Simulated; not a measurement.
# TiO2: geometry relaxation (part 1 of 3)

- system: TiO2 (slab, 9 atoms in the cell)
- method: DFT PBEsol, scalar-relativistic, plane waves, PAW, no spin polarisation

The structure derives from an entry of the Crystallography Open Database. The input holds or restrains some coordinates. It belongs to a series of runs on one base structure; here: clean slab, lower half held.

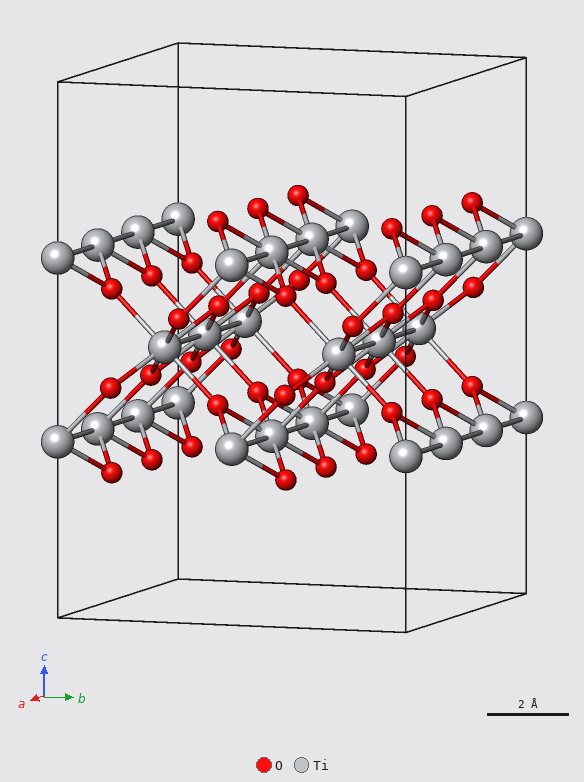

Figure 1. The structure as given in the input (ball-and-stick view of the 3 × 2 repeat of the cell, with the vacuum cut short, seen slightly off an axis). An atom can appear more than once, as a periodic image. Near neighbours in the periodic cell (some may lie outside the picture): O has 2 Ti at 1.94 Å; Ti has 5 O at 1.94 to 1.98 Å and 2 Ti at 2.94 Å; O has 3 Ti at 1.94 to 1.98 Å; Ti has 6 O at 1.94 to 1.98 Å and 2 Ti at 2.94 Å.

## Input file
```yaml
crystal:
  lattice:
    - [2.9389940238, 0.0, 0.0]
    - [0.0, 4.5912476139, 0.0]
    - [0.0, 0.0, 23.3869879129]
  atoms:
    - { symbol: O, position: [0.5, 0.1955612559, 0.3634499676] }
    - { symbol: Ti, position: [0.0, 0.0, 0.4018418355] }
    - { symbol: O, position: [0.5, 0.8044387441, 0.4402337033] }
    - { symbol: O, position: [0.0, 0.3044387441, 0.4616081321] }
    - { symbol: Ti, position: [0.5, 0.5, 0.5] }
    - { symbol: O, position: [0.0, 0.6955612559, 0.5383918679] }
    - { symbol: O, position: [0.5, 0.1955612559, 0.5597662967] }
    - { symbol: Ti, position: [0.0, 0.0, 0.5981581645] }
    - { symbol: O, position: [0.5, 0.8044387441, 0.6365500324] }
basis:
  ecutwfc: 420
kpoints:
  mp_grid: { grid: [9, 6, 1] }
hamiltonian:
  xc: pbesol
scf:
  occupations: { method: gaussian, width: 0.05 }
output:
  forces: true
  eigenvalues: true
  write_density: true
  write_potential: true
  elf: true
  volumetric_format: npy
relax:
  adjacent_minimum: "off"
  f_tol: 0.03
  max_steps: 70
  constraints: [{ sites: [0, 1, 2, 3] }]
efield:
  axis: 3
  dipole_correction: true
  ramp_width: 0.04
```

Machine: 2 threads of AMD EPYC (Zen 5), 32 GiB of memory available, shared host.

Run as:
```bash
dft run input.yaml --threads 2 --pin off --max-ram 5120MiB --backend cpu --events-out ev --progress --plain --runs-dir out
```

## Log
```
Engine: dft, x86_64-unknown-linux-gnu
Pseudopotentials: kind: paw
Pseudopotential: O, paw, valence charge 6, recommended cutoff 420 eV (normal), O.paw
Pseudopotential: Ti, paw, valence charge 12, recommended cutoff 420 eV (normal), Ti.paw
Functional definition: PBEsol
  exchange = pbesol_x
  correlation = pbesol_c
Crystal: 9 atoms, lattice volume = 315.576 Å³
Basis set: ecut = 420 eV, 6133 PW (Γ), exchange–correlation on 40×64×320 points (8 copies of the dense FFT grid, shifted against one another)
Bands: 45, of which v1, the nominal top of the filled ones, is band 36 counted from 1 (35 counted from 0)
Symmetry: 2 space group operations
k-points: 20 of 54 (time reversal used)
Non-local potential: O, projectors of the file, l = 0: 2, l = 1: 2, l = 2: 1
Non-local potential: Ti, projectors of the file, l = 0: 3, l = 1: 2, l = 2: 3, l = 3: 1
PAW form: soft (Blöchl's): semilocal exchange-correlation on the pseudo side does not see the compensation charge
PAW frozen core: O, regenerated for the run's functional, and the local potential with it (the file was generated under x = pbe(κ = 0.804, μ = 0.2195149727645171), c = pbe(β = 0.06672455060314922))
PAW frozen core: Ti, regenerated for the run's functional, and the local potential with it (the file was generated under x = pbe(κ = 0.804, μ = 0.2195149727645171), c = pbe(β = 0.06672455060314922))
PAW one-centre angular grid: O, 110 points (default); XC on 64 Gauss nodes
PAW one-centre angular grid: Ti, 590 points (default); XC on 64 Gauss nodes
Initial density: superposition of atomic densities (neutral atoms: chi_scale 0, normalization atom), corrected by the library's trained network
Initial wavefunctions: pseudopotential atomic-orbital guess
Functional: x = pbesol(κ = 0.804, μ = 0.12345679012345678), c = pbesol(β = 0.046)
SCF iter   1: F=—  HF=-10796.704277 eV  |F-HF|=—  |Δ(HF+E_count)|=         —  Δρ=9.65e-3  dr2=2.50e-1  ethr=1.77e-3  p=0.000 e·Å  D=1.27e-13 V/Å  ΔV_dip=-0.00 eV  dr2_dipole=4.24e-8  V_vac-E_F(+/−)=6.31/6.31 eV  ⟨swp⟩=7.4  Hψ=4032  notcnv=0
efield: sawtooth ramp at fractional position 0.9800 (placed from the atoms, in the widest stretch of the axis that holds none; the zero of the levels goes with the place), width 0.0400; the density the first Hamiltonian is built on has a dipole p = 0.000 e·Å; the dipole correction subtracts the counter field D = 1.27e-13 V/Å, which shifts the + side's vacuum level by -0.00 eV against the − side's; the planar-averaged density in the ramp window peaks in size at 1.2e-6 e/Å³
preconditioner: auto → Resta (q_TF=auto, 2.133 Å⁻¹)  ε∞=3.6  [insulator: Δε(μ)=1.922 eV  Ē_g=9.019 eV  σ=0.050 eV  W_gap=1.00  n_scr=40 (ndim 8)  ℏωp=14.5 eV  f_vac=0.650  D(μ)=0.00/eV (n_scr^D=0)  ε∞_Penn≈3.6  vacuum switching on, ρ_ref=5.9e-3 e/Å³]
SCF iter   2: F=—  HF=-10796.691748 eV  |F-HF|=—  |Δ(HF+E_count)|=   1.25e-2  Δρ=8.23e-3  dr2=2.27e-1  ethr=3.47e-4  p=0.000 e·Å  D=3.20e-5 V/Å  ΔV_dip=-0.00 eV  dr2_dipole=6.28e-8  V_vac-E_F(+/−)=6.38/6.38 eV  ⟨swp⟩=2.1  Hψ=1665  notcnv=0  defer=57
SCF iter   3: F=—  HF=-10796.657810 eV  |F-HF|=—  |Δ(HF+E_count)|=   3.39e-2  Δρ=1.98e-3  dr2=1.06e-2  ethr=3.16e-4  p=0.000 e·Å  D=1.17e-5 V/Å  ΔV_dip=-0.00 eV  dr2_dipole=7.59e-9  V_vac-E_F(+/−)=6.41/6.42 eV  ⟨swp⟩=2.0  Hψ=1325  notcnv=0  defer=57
SCF iter   4: F=—  HF=-10796.657348 eV  |F-HF|=—  |Δ(HF+E_count)|=   4.62e-4  Δρ=1.12e-3  dr2=3.91e-3  ethr=1.48e-5  p=-0.000 e·Å  D=-8.32e-6 V/Å  ΔV_dip=0.00 eV  dr2_dipole=4.94e-9  V_vac-E_F(+/−)=6.44/6.44 eV  ⟨swp⟩=2.2  Hψ=1460  notcnv=0  defer=57
SCF iter   5: F=—  HF=-10796.657169 eV  |F-HF|=—  |Δ(HF+E_count)|=   1.79e-4  Δρ=3.53e-4  dr2=3.23e-4  ethr=5.43e-6  p=-0.000 e·Å  D=-3.90e-6 V/Å  ΔV_dip=0.00 eV  dr2_dipole=6.95e-10  V_vac-E_F(+/−)=6.45/6.45 eV  ⟨swp⟩=2.0  Hψ=1251  notcnv=0  defer=57
SCF iter   6: F=—  HF=-10796.657371 eV  |F-HF|=—  |Δ(HF+E_count)|=   2.02e-4  Δρ=9.84e-5  dr2=4.13e-5  ethr=4.48e-7  p=0.000 e·Å  D=8.64e-6 V/Å  ΔV_dip=-0.00 eV  dr2_dipole=3.30e-9  V_vac-E_F(+/−)=6.44/6.44 eV  ⟨swp⟩=2.1  Hψ=1298  notcnv=0  defer=57
SCF iter   7: F=-10796.657384 eV  HF=-10796.657382 eV  |F-HF|=1.65e-6  |Δ(HF+E_count)|=   1.09e-5  Δρ=3.80e-5  dr2=6.22e-6  ethr=3.12e-8  p=0.000 e·Å  D=4.60e-7 V/Å  ΔV_dip=-0.00 eV  dr2_dipole=1.22e-10  V_vac-E_F(+/−)=6.44/6.44 eV  ⟨swp⟩=18.2  Hψ=9304  notcnv=0
SCF 1 converged in 7 iterations: F = -10796.657384 eV  dr2 = 6.22e-6
  greatest PAW one-centre occupation: 0.999 electrons in one spin orbital (limit 2), on the Ti atom at site 4 (counted from 0), in its partial waves of l = 0
relax step   1: F+E_penalty+E_count = -10796.65738405 eV  Δ(F+E_penalty+E_count) = +0.000e0 eV  max|allowed force component| = 3.800e0 eV/Å  Δτ_max = 0.0000 Å  (7 SCF iters, dr2 threshold 2.25e-5 eV, accepted)
Initial density: handed on by an earlier stage of this run
Initial wavefunctions: those handed on with the density
iter 1 solved again at ethr=2.32e-4 eV; its pass at ethr=3.10e-3 eV (dr2=1.67e-1 eV) is discarded
SCF iter   1: F=—  HF=-10797.110606 eV  |F-HF|=—  |Δ(HF+E_count)|=         —  Δρ=6.43e-3  dr2=1.71e-1  ethr=2.32e-4  p=0.000 e·Å  D=3.66e-7 V/Å  ΔV_dip=-0.00 eV  dr2_dipole=8.55e-3  V_vac-E_F(+/−)=6.46/6.46 eV  ⟨swp⟩=1.8  Hψ=2977  notcnv=0  defer=70
efield: sawtooth ramp at fractional position 0.9800 (handed on by an earlier solve), width 0.0400; the density the first Hamiltonian is built on has a dipole p = 0.000 e·Å; the dipole correction subtracts the counter field D = 3.66e-7 V/Å, which shifts the + side's vacuum level by -0.00 eV against the − side's; the planar-averaged density in the ramp window peaks in size at 2.7e-6 e/Å³
preconditioner: auto → Resta (q_TF=auto, 2.133 Å⁻¹)  ε∞=3.5  [insulator: Δε(μ)=2.184 eV  Ē_g=9.205 eV  σ=0.050 eV  W_gap=1.00  n_scr=40 (ndim 8)  ℏωp=14.5 eV  f_vac=0.652  D(μ)=0.00/eV (n_scr^D=0)  ε∞_Penn≈3.5  vacuum switching on, ρ_ref=6.1e-3 e/Å³]
SCF iter   2: F=—  HF=-10797.063926 eV  |F-HF|=—  |Δ(HF+E_count)|=   4.67e-2  Δρ=3.47e-3  dr2=4.80e-2  ethr=2.32e-4  p=-0.027 e·Å  D=-1.56e-2 V/Å  ΔV_dip=0.37 eV  dr2_dipole=4.23e-4  V_vac-E_F(+/−)=6.74/6.37 eV  ⟨swp⟩=3.0  Hψ=1388  notcnv=0  defer=70
SCF iter   3: F=—  HF=-10797.056983 eV  |F-HF|=—  |Δ(HF+E_count)|=   6.94e-3  Δρ=3.32e-3  dr2=4.12e-2  ethr=6.66e-5  p=-0.020 e·Å  D=-1.16e-2 V/Å  ΔV_dip=0.27 eV  dr2_dipole=1.42e-3  V_vac-E_F(+/−)=6.68/6.41 eV  ⟨swp⟩=2.1  Hψ=1502  notcnv=0  defer=66
SCF iter   4: F=—  HF=-10797.051168 eV  |F-HF|=—  |Δ(HF+E_count)|=   5.81e-3  Δρ=1.05e-3  dr2=4.26e-3  ethr=5.72e-5  p=-0.027 e·Å  D=-1.53e-2 V/Å  ΔV_dip=0.36 eV  dr2_dipole=1.53e-5  V_vac-E_F(+/−)=6.76/6.40 eV  ⟨swp⟩=2.1  Hψ=1428  notcnv=0  defer=66
SCF iter   5: F=—  HF=-10797.050760 eV  |F-HF|=—  |Δ(HF+E_count)|=   4.09e-4  Δρ=3.10e-4  dr2=2.29e-4  ethr=5.91e-6  p=-0.029 e·Å  D=-1.64e-2 V/Å  ΔV_dip=0.38 eV  dr2_dipole=1.46e-7  V_vac-E_F(+/−)=6.78/6.39 eV  ⟨swp⟩=2.0  Hψ=1305  notcnv=0  defer=66
SCF iter   6: F=—  HF=-10797.050936 eV  |F-HF|=—  |Δ(HF+E_count)|=   1.77e-4  Δρ=1.60e-4  dr2=9.15e-5  ethr=3.18e-7  p=-0.029 e·Å  D=-1.67e-2 V/Å  ΔV_dip=0.39 eV  dr2_dipole=3.50e-8  V_vac-E_F(+/−)=6.78/6.39 eV  ⟨swp⟩=2.1  Hψ=1283  notcnv=0  defer=66
SCF iter   7: F=-10797.050945 eV  HF=-10797.050942 eV  |F-HF|=3.05e-6  |Δ(HF+E_count)|=   6.02e-6  Δρ=5.44e-5  dr2=6.98e-6  ethr=1.27e-7  p=-0.029 e·Å  D=-1.68e-2 V/Å  ΔV_dip=0.39 eV  dr2_dipole=6.13e-8  V_vac-E_F(+/−)=6.79/6.39 eV  ⟨swp⟩=21.1  Hψ=9756  notcnv=0
SCF 2 converged in 7 iterations: F = -10797.050945 eV  dr2 = 6.98e-6
relax step   2: F+E_penalty+E_count = -10797.05094550 eV  Δ(F+E_penalty+E_count) = -3.936e-1 eV  max|allowed force component| = 2.312e0 eV/Å  Δτ_max = 0.1628 Å  (7 SCF iters, dr2 threshold 1.00e-4 eV, accepted)
SCF iter   1: F=—  HF=-10797.300468 eV  |F-HF|=—  |Δ(HF+E_count)|=         —  Δρ=8.69e-3  dr2=3.84e-1  ethr=2.13e-3  p=-0.029 e·Å  D=-1.68e-2 V/Å  ΔV_dip=0.39 eV  dr2_dipole=6.26e-2  V_vac-E_F(+/−)=6.84/6.45 eV  ⟨swp⟩=4.9  Hψ=2360  notcnv=0  defer=51
efield: sawtooth ramp at fractional position 0.9800 (handed on by an earlier solve), width 0.0400; the density the first Hamiltonian is built on has a dipole p = -0.029 e·Å; the dipole correction subtracts the counter field D = -1.68e-2 V/Å, which shifts the + side's vacuum level by +0.39 eV against the − side's; the planar-averaged density in the ramp window peaks in size at 2.1e-6 e/Å³
preconditioner: auto → Resta (q_TF=auto, 2.133 Å⁻¹)  ε∞=3.4  [insulator: Δε(μ)=2.168 eV  Ē_g=9.305 eV  σ=0.050 eV  W_gap=1.00  n_scr=40 (ndim 8)  ℏωp=14.5 eV  f_vac=0.653  D(μ)=0.00/eV (n_scr^D=0)  ε∞_Penn≈3.4  vacuum switching on, ρ_ref=6.3e-3 e/Å³]
SCF iter   2: F=—  HF=-10797.218288 eV  |F-HF|=—  |Δ(HF+E_count)|=   8.22e-2  Δρ=4.73e-3  dr2=7.16e-2  ethr=5.33e-4  p=0.045 e·Å  D=2.57e-2 V/Å  ΔV_dip=-0.60 eV  dr2_dipole=1.02e-3  V_vac-E_F(+/−)=5.99/6.59 eV  ⟨swp⟩=3.4  Hψ=1472  notcnv=0  defer=63
SCF iter   3: F=—  HF=-10797.205692 eV  |F-HF|=—  |Δ(HF+E_count)|=   1.26e-2  Δρ=2.41e-3  dr2=1.90e-2  ethr=9.94e-5  p=0.038 e·Å  D=2.18e-2 V/Å  ΔV_dip=-0.51 eV  dr2_dipole=1.07e-3  V_vac-E_F(+/−)=6.08/6.59 eV  ⟨swp⟩=2.9  Hψ=1394  notcnv=0  defer=63
SCF iter   4: F=—  HF=-10797.203392 eV  |F-HF|=—  |Δ(HF+E_count)|=   2.30e-3  Δρ=1.23e-3  dr2=5.11e-3  ethr=2.63e-5  p=0.048 e·Å  D=2.74e-2 V/Å  ΔV_dip=-0.64 eV  dr2_dipole=9.86e-6  V_vac-E_F(+/−)=5.96/6.60 eV  ⟨swp⟩=2.0  Hψ=1451  notcnv=0  defer=63
SCF iter   5: F=—  HF=-10797.202965 eV  |F-HF|=—  |Δ(HF+E_count)|=   4.27e-4  Δρ=5.70e-4  dr2=9.65e-4  ethr=7.10e-6  p=0.050 e·Å  D=2.86e-2 V/Å  ΔV_dip=-0.67 eV  dr2_dipole=8.42e-8  V_vac-E_F(+/−)=5.93/6.60 eV  ⟨swp⟩=2.0  Hψ=1255  notcnv=0  defer=60
SCF iter   6: F=—  HF=-10797.203037 eV  |F-HF|=—  |Δ(HF+E_count)|=   7.29e-5  Δρ=2.90e-4  dr2=2.65e-4  ethr=1.34e-6  p=0.050 e·Å  D=2.89e-2 V/Å  ΔV_dip=-0.68 eV  dr2_dipole=6.11e-6  V_vac-E_F(+/−)=5.92/6.60 eV  ⟨swp⟩=2.0  Hψ=1274  notcnv=0  defer=60
SCF iter   7: F=-10797.203066 eV  HF=-10797.203063 eV  |F-HF|=3.27e-6  |Δ(HF+E_count)|=   2.52e-5  Δρ=9.38e-5  dr2=2.75e-5  ethr=1.39e-7  p=0.050 e·Å  D=2.87e-2 V/Å  ΔV_dip=-0.67 eV  dr2_dipole=4.80e-7  V_vac-E_F(+/−)=5.93/6.60 eV  ⟨swp⟩=20.1  Hψ=9155  notcnv=0
SCF 3 converged in 7 iterations: F = -10797.203066 eV  dr2 = 2.75e-5
relax step   3: F+E_penalty+E_count = -10797.20306584 eV  Δ(F+E_penalty+E_count) = -1.521e-1 eV  max|allowed force component| = 1.382e0 eV/Å  Δτ_max = 0.1291 Å  (7 SCF iters, dr2 threshold 1.00e-4 eV, accepted)
iter 1 solved again at ethr=6.93e-4 eV; its pass at ethr=3.10e-3 eV (dr2=4.99e-1 eV) is discarded
```
